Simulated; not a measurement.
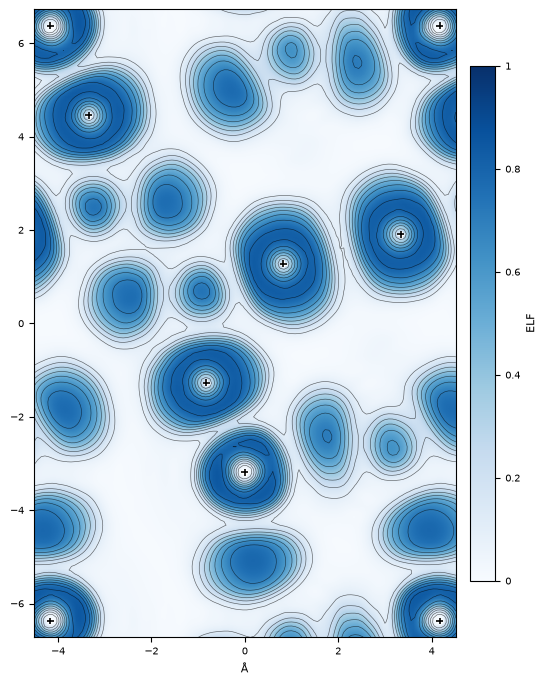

The electron localisation function on a plane through atoms (crosses mark nuclei in the plane).

These are results of DFT PBE, scalar-relativistic, plane waves, PAW, not measurements.

Candidates:
A. Ta$_{16}$HN$_{16}$ (cell with a defect), a = 7.65 Å, b = 7.65 Å, c = 7.65 Å, α = 109.47°, β = 109.47°, γ = 109.47°. Computed without spin polarisation.
B. Si$_{19}$Ge$_{18}$ (cell charge +1, with a compensating background) (cell with a defect), a = 9.44 Å, b = 9.44 Å, c = 9.44 Å, α = 77.64°, β = 77.64°, γ = 77.64°. Spin-polarised.
C. ZrO$_{2}$, a = 8.34 Å, b = 8.34 Å, c = 8.34 Å, α = 99.66°, β = 114.59°, γ = 114.59°. Space group I4₁/amd; a cell that goes back to a database of computed crystals (as listed there, or changed since), not necessarily the ambient phase.

Question: Which system is this?

Answer: Candidate C: ZrO$_{2}$ on the (011) plane of the calculation cell, which holds Zr and O. Zr–O (2.08 Å): the ELF peaks at about 0.85 in the valence shell of O, 0.6 Å from its nucleus, and drops to about 0.20 between the two atoms; no localised pair shows between them.

Wall times: PBE single point (30 atoms), 11 s on 4 threads of Arm Neoverse N1; PBE relaxation (2 runs, 33 to 37 atoms), 4.1 to 8.5 min each on 4 threads of Intel Xeon Platinum 8488C (Sapphire Rapids). The times give a sense of scale, and aren't a controlled comparison. The hosts were shared, and the program was a development build.
